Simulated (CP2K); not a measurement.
# BP (F-43m) in CP2K: a series of runs, part 2 of 2

CP2K 2026.2.

## (4) Atomic charges, PBE (strain_c = 0.02)

bp_charges.inp

```
&GLOBAL
  PROJECT bp_charges
  RUN_TYPE ENERGY_FORCE
  PRINT_LEVEL LOW
&END GLOBAL
&FORCE_EVAL
  METHOD QS
  STRESS_TENSOR ANALYTICAL
  &DFT
    BASIS_SET_FILE_NAME BASIS_MOLOPT_UZH
    POTENTIAL_FILE_NAME POTENTIAL_UZH
    &MGRID
      CUTOFF 450
      REL_CUTOFF 60
      NGRIDS 4
    &END MGRID
    &QS
      METHOD GPW
      EPS_DEFAULT 1.0E-9
    &END QS
    &KPOINTS
      SCHEME MONKHORST-PACK 10 10 10
      GAMMA_CENTERED T
      SYMMETRY T
      SYMMETRY_BACKEND SPGLIB
    &END KPOINTS
    &SCF
      SCF_GUESS ATOMIC
      EPS_SCF 1.0E-6
      MAX_SCF 100
      ADDED_MOS 10
      CHOLESKY OFF
      EPS_EIGVAL 1.0E-7
      &DIAGONALIZATION ON
        ALGORITHM STANDARD
      &END DIAGONALIZATION
      &MIXING ON
        METHOD BROYDEN_MIXING
        ALPHA 0.4
        BETA 1.5
        NBUFFER 8
      &END MIXING
      &SMEAR ON
        METHOD FERMI_DIRAC
        ELECTRONIC_TEMPERATURE 580.23
      &END SMEAR
    &END SCF
    &XC
      &XC_FUNCTIONAL PBE
      &END XC_FUNCTIONAL
    &END XC
    &PRINT
      &KPOINTS ON
      &END KPOINTS
      &MULLIKEN ON
      &END MULLIKEN
      &MO ON
        ENERGIES T
        OCCUPATION_NUMBERS T
        &EACH
          QS_SCF 0
        &END EACH
        ADD_LAST NUMERIC
      &END MO
      &LOWDIN ON
      &END LOWDIN
      &HIRSHFELD ON
        SHAPE_FUNCTION DENSITY
      &END HIRSHFELD
      &VORONOI ON
        VORONOI_RADII COVALENT
      &END VORONOI
      &E_DENSITY_CUBE ON
        STRIDE 1
      &END E_DENSITY_CUBE
      &V_HARTREE_CUBE ON
        STRIDE 1
      &END V_HARTREE_CUBE
      &ELF_CUBE ON
        STRIDE 1
      &END ELF_CUBE
    &END PRINT
  &END DFT
  &SUBSYS
    &CELL
      A 3.2088505730 0.0000000000 0.0000000000
      B 1.6044252865 2.7789461132 0.0000000000
      C 1.6044252865 0.9263153711 2.6724158320
      PERIODIC XYZ
    &END CELL
    &COORD
      SCALED
      P   0.7500000000 0.7500000000 0.7500000000
      B   0.0000000000 0.0000000000 0.0000000000
    &END COORD
    &KIND P
      BASIS_SET TZVP-MOLOPT-PBE-GTH-q5
      POTENTIAL GTH-PBE-q5
    &END KIND
    &KIND B
      BASIS_SET TZVP-MOLOPT-PBE-GTH-q3
      POTENTIAL GTH-PBE-q3
    &END KIND
    &PRINT
      &ATOMIC_COORDINATES ON
      &END ATOMIC_COORDINATES
      &CELL ON
      &END CELL
      &SYMMETRY ON
      &END SYMMETRY
    &END PRINT
  &END SUBSYS
  &PRINT
    &FORCES ON
    &END FORCES
    &STRESS_TENSOR ON
    &END STRESS_TENSOR
  &END PRINT
&END FORCE_EVAL
```

Command:

```sh
OMP_NUM_THREADS=1 cp2k.psmp -i bp_charges.inp -o bp_charges.out
```

It took 35 s on 1 thread of Arm Neoverse V2, shared host; peak memory 0.24 GiB.

The run converged. Its results:

- Free energy: -257.2756 eV
- Pressure: -2.7 GPa
- Largest force: 0.127 eV/Å
- Band gap on the k mesh: 1.37 eV, indirect (least direct gap 3.11 eV)
- Mulliken charges: P +0.12; B -0.12 e
- Hirshfeld charges: P +0.11; B -0.11 e
- Voronoi charges: P +0.18; B -0.18 e

Forces on the atoms (eV/Å):
```
P    0.000  0.000 -0.127
B    0.000  0.000  0.127
```

Stress tensor (GPa, compression positive):
```
-0.19  0.00  0.00
 0.00 -0.19  0.00
 0.00  0.00 -7.78
```

Levels at points of the mesh, in eV from the valence-band top:
| k point | band 2 | band 3 | band 4 | band 5 | band 6 | band 7 |
| --- | --- | --- | --- | --- | --- | --- |
| (0.00, 0.00, 0.00) | -0.05 | 0.00 | 0.00 | 3.11 | 3.53 | 3.53 |
| (0.00, 0.00, 0.50) | -8.87 | -1.60 | -1.60 | 3.96 | 4.86 | 4.86 |
| (0.00, 0.50, 0.00) | -8.89 | -1.78 | -1.76 | 3.59 | 4.62 | 4.88 |
| (0.00, 0.50, 0.50) | -8.47 | -4.12 | -3.94 | 1.53 | 1.80 | 11.87 |

The maps below are laid out on the conventional cell.

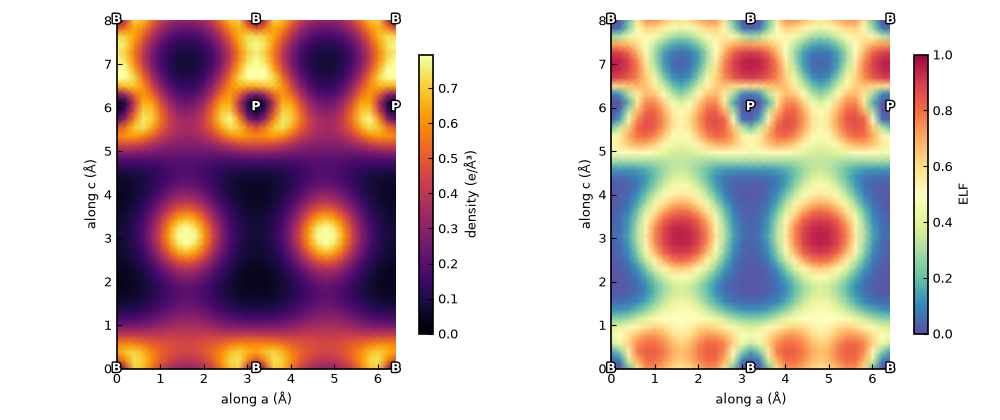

Density (left) and ELF (right) in the ac plane at y = 0.000 (fractional), which holds P and B. Only atoms in the plane are labelled.

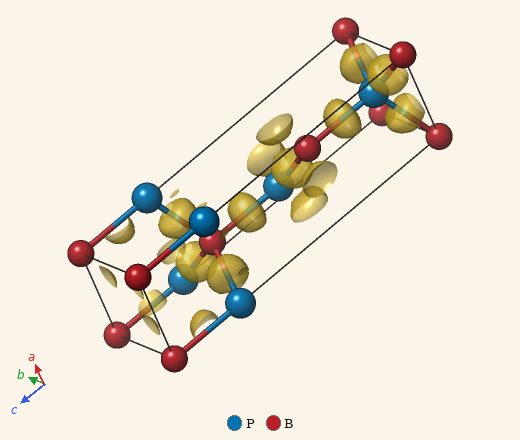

Surface of ELF = 0.85, just under the lower of the main maxima, in one cell; it is cut at the cell's faces.

The highest ELF values outside the cores: 0.95 on the P–B line, 1.0 Å from P; 0.95 on the B–P line, 1.0 Å from B.

Caveat: Mulliken charges move with the basis; the basis of atomic orbitals isn't converged, which shifts pressures, moduli and gaps. A k mesh can miss the band edges.

## (5) Atomic charges, PBE (strain_c = -0.04)

Edit bp_charges.inp of step 4 so:

```diff
@@ -87,3 +87,3 @@
       B 1.6044252865 2.7789461132 0.0000000000
-      C 1.6044252865 0.9263153711 2.6724158320
+      C 1.6044252865 0.9263153711 2.5152149007
       PERIODIC XYZ
```

Potentials or basis: POTENTIAL_UZH P GTH-PBE-q5, B GTH-PBE-q3; TZVP-MOLOPT-PBE-GTH basis.

Command:

```sh
OMP_NUM_THREADS=1 cp2k.psmp -i bp_charges.inp -o bp_charges.out
```

bp_charges.out:

```text

 CP2K| version string:                                       CP2K version 2026.2
 CP2K| Input file name                                            bp_charges.inp

 GLOBAL| Force Environment number                                              1
 GLOBAL| Basis set file name                                    BASIS_MOLOPT_UZH
 GLOBAL| Potential file name                                       POTENTIAL_UZH
 GLOBAL| MM Potential file name                                     MM_POTENTIAL
 GLOBAL| Coordinate file name                                      __STD_INPUT__
 GLOBAL| Method name                                                        CP2K
 GLOBAL| Project name                                                 bp_charges
 GLOBAL| Run type                                                   ENERGY_FORCE
 GLOBAL| FFT library                                                       FFTW3
[... 8 lines left out ...]
 GLOBAL| CPU model name                                                  UNKNOWN

 CELL| Volume [angstrom^3]:                                            22.428732
 CELL| Vector a [angstrom]:       3.209     0.000     0.000   |a| =     3.208851
 CELL| Vector b [angstrom]:       1.604     2.779     0.000   |b| =     3.208851
 CELL| Vector c [angstrom]:       1.604     0.926     2.515   |c| =     3.123867
 CELL| Angle (b,c), alpha [degree]:                                    59.095926
 CELL| Angle (a,c), beta  [degree]:                                    59.095926
 CELL| Angle (a,b), gamma [degree]:                                    60.000000
 CELL| Numerically orthorhombic:                                              NO
 CELL| Periodicity                                                           XYZ

 CELL_REF| Volume [angstrom^3]:                                        22.428732
 CELL_REF| Vector a [angstrom     3.209     0.000     0.000   |a| =     3.208851
 CELL_REF| Vector b [angstrom     1.604     2.779     0.000   |b| =     3.208851
 CELL_REF| Vector c [angstrom     1.604     0.926     2.515   |c| =     3.123867
 CELL_REF| Angle (b,c), alpha [degree]:                                59.095926
 CELL_REF| Angle (a,c), beta  [degree]:                                59.095926
 CELL_REF| Angle (a,b), gamma [degree]:                                60.000000
 CELL_REF| Numerically orthorhombic:                                          NO
 CELL_REF| Periodicity                                                       XYZ
[... 9 lines left out ...]
 TOTAL NUMBERS AND MAXIMUM NUMBERS

  Total number of            - Atomic kinds:                                   2
                             - Atoms:                                          2
                             - Shell sets:                                     2
                             - Shells:                                        14
                             - Primitive Cartesian functions:                  9
                             - Cartesian basis functions:                     36
                             - Spherical basis functions:                     34

  Maximum angular momentum of- Orbital basis functions:                        2
                             - Local part of the GTH pseudopotential:          2
                             - Non-local part of the GTH pseudopotential:      2

 MODULE QUICKSTEP: ATOMIC COORDINATES IN ANGSTROM

   Atom Kind Element         X             Y             Z       Z(eff)     Mass
      1    1 P    15      4.813276      2.778946      1.886411   5.0000  30.9738
      2    2 B     5      0.000000      0.000000      0.000000   3.0000  10.8110

 Crystal Symmetry Information
       International Symbol:                                                 R3m
       Point Group Symbol:                                                    3m
       Schoenflies Symbol:                                                 C3v^5
       Number of Symmetry Operations:                                          6

[... 111 lines left out ...]
  Total charge density on r-space grids:       -0.0000000120
  Total charge density g-space grids:          -0.0000000120

  Overlap energy of the core charge distribution:               0.00000002158091
  Self energy of the core charge distribution:                -22.45043181603867
  Core Hamiltonian energy:                                      5.73544937352642
  Hartree energy:                                              10.11132355204027
  Exchange-correlation energy:                                 -2.84930771526861
  Electronic entropic energy:                                  -0.00000000173062
  Fermi energy:                                                 0.32176986758620

  Total energy:                                                -9.45296658589029
  Total energy (extrapolated to T->0):                         -9.45296658502498

 MO| EIGENVALUES AND OCCUPATION NUMBERS FOR K POINT 1
 MO|
 MO|  Index      Eigenvalue [a.u.]        Eigenvalue [eV]             Occupation
 MO|      1              -0.183845              -5.002665               2.000000
 MO|      2              -0.004948              -0.134639               2.000000
 MO|      3               0.240288               6.538581               2.000000
 MO|      4               0.241636               6.575252               2.000000
 MO|      5               0.454961              12.380121               0.000000
 MO|      6               0.470679              12.807815               0.000000
 MO|      7               0.496063              13.498560               0.000000
 MO|      8               0.732018              19.919231               0.000000
 MO|      9               0.805679              21.923641               0.000000
 MO|     10               0.833109              22.670053               0.000000
 MO|     11               0.902599              24.560962               0.000000
 MO|     12               1.062073              28.900479               0.000000
 MO|     13               1.062162              28.902896               0.000000
[... 263 lines left out ...]
 MO|      4               0.186089               5.063731               2.000000
 MO|      5               0.403129              10.969691               0.000000
 MO|      6               0.498214              13.557102               0.000000
 MO|      7               0.590566              16.070126               0.000000
 MO|      8               0.635506              17.292993               0.000000
 MO|      9               0.806610              21.948985               0.000000
 MO|     10               0.873876              23.779381               0.000000
 MO|     11               0.933408              25.399319               0.000000
 MO|     12               1.079786              29.382480               0.000000
 MO|     13               1.124728              30.605403               0.000000
 MO|     14               1.156218              31.462292               0.000000
 MO| Sum:                                                               8.000000
 MO| E(Fermi):            0.321770 a.u.          8.755803 eV
 MO| Band gap:            0.217040 a.u.          5.905960 eV

 [... the levels of further k-points ...]

 The electron density is written in Cube    file format to the file:

 bp_charges-ELECTRON_DENSITY-1_0.cube

 !-----------------------------------------------------------------------------!
                     Mulliken Population Analysis

 #  Atom  Element  Kind  Atomic population                           Net charge
       1     P        1          4.852466                              0.147534
       2     B        2          3.147534                             -0.147534
 # Total charge                              8.000000                 -0.000000

 !-----------------------------------------------------------------------------!

 !-----------------------------------------------------------------------------!
                           Hirshfeld Charges

  #Atom  Element  Kind  Ref Charge     Population                    Net charge
      1       P      1       5.000          4.881                         0.119
      2       B      2       3.000          3.119                        -0.119

  Total Charge                                                           -0.000
 !-----------------------------------------------------------------------------!

 VORONOI| Collecting electron density from MPI ranks and sending to library...
 VORONOI| Voronoi integration finished.

 LOWDIN POPULATION ANALYSIS

 #  Atom  Element  Kind  Atomic population                           Net charge
       1     P        1          4.501631                              0.498369
       2     B        2          3.498369                             -0.498369
 # Total charge                              8.000000                 -0.000000

               ----- ELF is computed on the real space grid -----

 ELF is written in Cube    file format to the file:

 bp_charges-ELF_S1-1_0.cube

 ENERGY| Total FORCE_EVAL ( QS ) energy [hartree]             -9.452966993723805

 FORCES| Atomic forces [hartree/bohr]
 FORCES|   Atom     x               y               z               |f|
 FORCES|      1 -7.40775817E-08  1.57875824E-07  9.64645201E-03   9.64645201E-03
 FORCES|      2  8.75272885E-08 -1.50129184E-07 -9.64651734E-03   9.64651734E-03
 FORCES| Sum     1.34497068E-08  7.74663955E-09 -6.53259844E-08
 FORCES| Total atomic force                                       6.71445401E-08

 STRESS| Analytical stress tensor [bar]
 STRESS|                        x                   y                   z
 STRESS|      x        1.37219324061E+04   2.28963448861E-01  -2.94192576633E-03
 STRESS|      y        2.28963448861E-01   1.37229688086E+04  -2.13072309165E-01
 STRESS|      z       -2.94192576633E-03  -2.13072309165E-01   2.08521490780E+05
 STRESS| 1/3 Trace                                             7.86554639982E+04
 STRESS| Determinant                                           3.92657749327E+13

 STRESS| Eigenvectors and eigenvalues of the analytical stress tensor [bar]
 STRESS|                        1                   2                   3
 STRESS| Eigenvalues   1.37218840769E+04   1.37230171376E+04   2.08521490780E+05
 STRESS|      x           0.978440750946      0.206527714576     -0.000000015104
 STRESS|      y          -0.206527714576      0.978440750945     -0.000001093809
 STRESS|      z          -0.000000211124      0.000001073346      0.999999999999
```

Wall time 38 s (1 thread of Arm Neoverse V2, shared host); peak memory 0.23 GiB.

Results:

* Free energy: -257.2283 eV
* Pressure: 7.9 GPa
* Largest force: 0.496 eV/Å
* Band gap on the k mesh: 1.22 eV, indirect (least direct gap 3.18 eV)
* Mulliken charges: P +0.15; B -0.15 e
* Hirshfeld charges: P +0.12; B -0.12 e
* Voronoi charges: P +0.14; B -0.14 e

Forces on the atoms (eV/Å):
```
P    0.000  0.000  0.496
B    0.000  0.000 -0.496
```

Levels at points of the mesh, in eV from the valence-band top:
| k point | band 2 | band 3 | band 4 | band 5 | band 6 | band 7 |
| --- | --- | --- | --- | --- | --- | --- |
| (0.00, 0.00, 0.00) | -0.08 | -0.08 | 0.00 | 3.18 | 3.18 | 3.94 |
| (0.00, 0.00, 0.50) | -9.37 | -2.10 | -2.10 | 3.45 | 4.57 | 4.57 |
| (0.00, 0.50, 0.00) | -9.35 | -1.76 | -1.71 | 4.15 | 4.54 | 5.24 |
| (0.00, 0.50, 0.50) | -8.81 | -4.49 | -4.05 | 1.25 | 1.84 | 12.25 |

The maps below are laid out on the conventional cell.

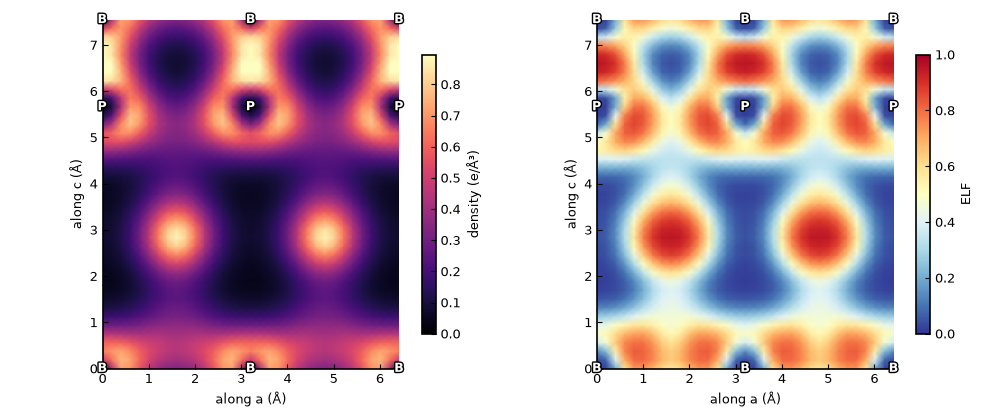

Density (left) and ELF (right) in the ac plane at y = 0.000 (fractional), which holds P and B. Only atoms in the plane are labelled.

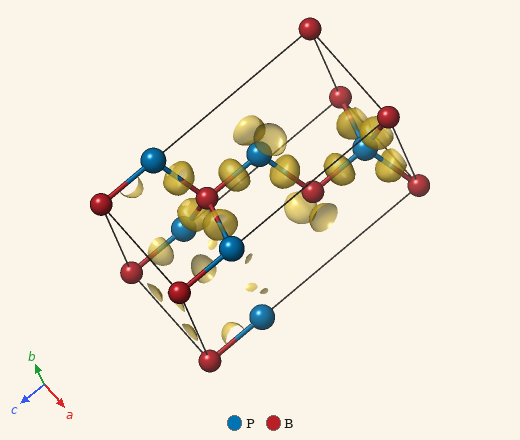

Surface of ELF = 0.85, just under the lower of the main maxima, in one cell; it is cut at the cell's faces.

ELF peaks at 0.96 on the B–P line, 0.9 Å from B; 0.95 on the P–B line, 1.0 Å from P.

Caveat: Mulliken charges move with the basis; the basis of atomic orbitals isn't converged, which shifts pressures, moduli and gaps. A k mesh can miss the band edges.

## (6) The runs side by side

| cell | gap on the mesh (eV) | pressure (GPa) | largest force (eV/Å) |
| --- | --- | --- | --- |
| strain_c = 0 | 1.37 | 0.3 | - |
| strain_c = -0.02 | 1.30 | 3.8 | 0.20 |
| strain_c = 0.02 | 1.37 | -2.7 | 0.13 |
| strain_c = -0.04 | 1.22 | 7.9 | 0.50 |

Alike in all rows: task atomic charges; level PBE; potentials or basis POTENTIAL_UZH P GTH-PBE-q5, B GTH-PBE-q3; TZVP-MOLOPT-PBE-GTH basis; no spin polarisation; k mesh 10 × 10 × 10; smearing fermi-dirac 0.05 eV.

Caveats: the basis of atomic orbitals isn't converged, which shifts pressures, moduli and gaps.

Total energies depend on the potentials used, so only differences within one code and one set of settings carry meaning.
